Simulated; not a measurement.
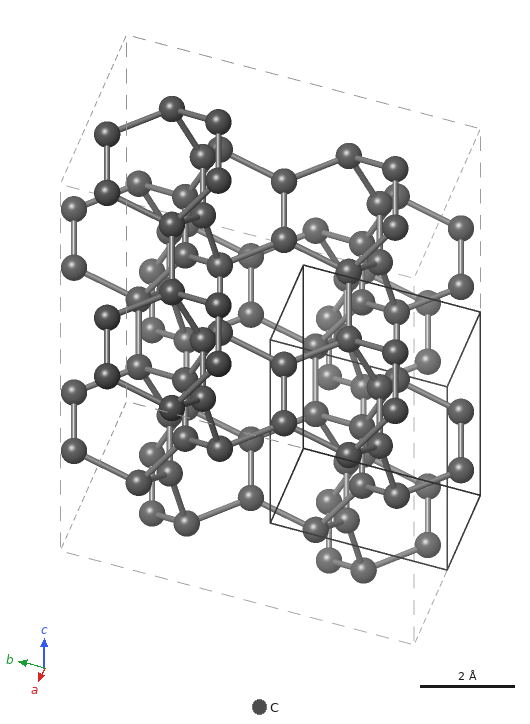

Structure drawing (ball-and-stick), viewed from a general direction. A block of 2×2×2 cells is shown, with one simulation cell in solid outline.

Input used:
```yaml
crystal:
  lattice:
    - [4.8242129655, 0.0, 0.0]
    - [-2.4121064828, 4.1778909814, 0.0]
    - [0.0, 0.0, 4.1546454513]
  atoms:
    - { symbol: C, position: [0.6730973832, 0.34646658, 0.183939338] }
    - { symbol: C, position: [0.3397640499, 0.6797999134, 0.183939338] }
    - { symbol: C, position: [0.6730973832, 0.34646658, 0.816060662] }
    - { symbol: C, position: [0.3397640499, 0.6797999134, 0.816060662] }
    - { symbol: C, position: [0.4725399555, 0.4798978523, 0.3407291585] }
    - { symbol: C, position: [1.0070595055, 0.479418252, 0.3407291585] }
    - { symbol: C, position: [0.5075391058, 0.0144174023, 0.3407291585] }
    - { symbol: C, position: [0.4725399555, 0.4798978523, 0.6592708415] }
    - { symbol: C, position: [0.5075391058, 0.0144174023, 0.6592708415] }
    - { symbol: C, position: [1.0070595055, 0.479418252, 0.6592708415] }
basis:
  ecutwfc: 500
kpoints:
  mp_grid: { grid: [12, 12, 10] }
hamiltonian:
  xc: r2scan
scf:
  occupations: { method: gaussian, width: 0.15 }
output:
  forces: true
  stress: true
  eigenvalues: true
```
Run as:
```sh
dft run input.yaml --threads 2 --pin off --max-ram 5120MiB --backend cpu --events-out ev --progress --plain --runs-dir out
```

All computed values are from the program, DFT r2SCAN, scalar-relativistic, plane waves, PAW. Settings: an energy cutoff of 500 eV, k-point mesh 12×12×10, Gaussian smearing of 0.15 eV, no spin polarisation.

Is the electronic structure metallic or gapped?

Answer. No gap: in this calculation bands cross the Fermi level.

What pressure does the calculation give for this cell?

Answer. The computed pressure is -0.5 GPa (stretched: it would shrink). The stress isn't hydrostatic: its largest component is 3.2 GPa in size.

Origin of the cell: a structure as deposited in the Crystallography Open Database. The cell was then strained or its atoms displaced on purpose. A calculation with the program used it as input.

At this level of theory the run's own cell isn't at rest (forces up to 2.5 eV/Å), so its distances can differ from those at equilibrium, the more so the softer the solid.

The r2SCAN single point behind this (10 atoms in its input) took 2.1 min (wall time) on 2 threads of Arm Neoverse V2, with a peak memory of 1.3 GiB. The host was shared, and the program was a development build.
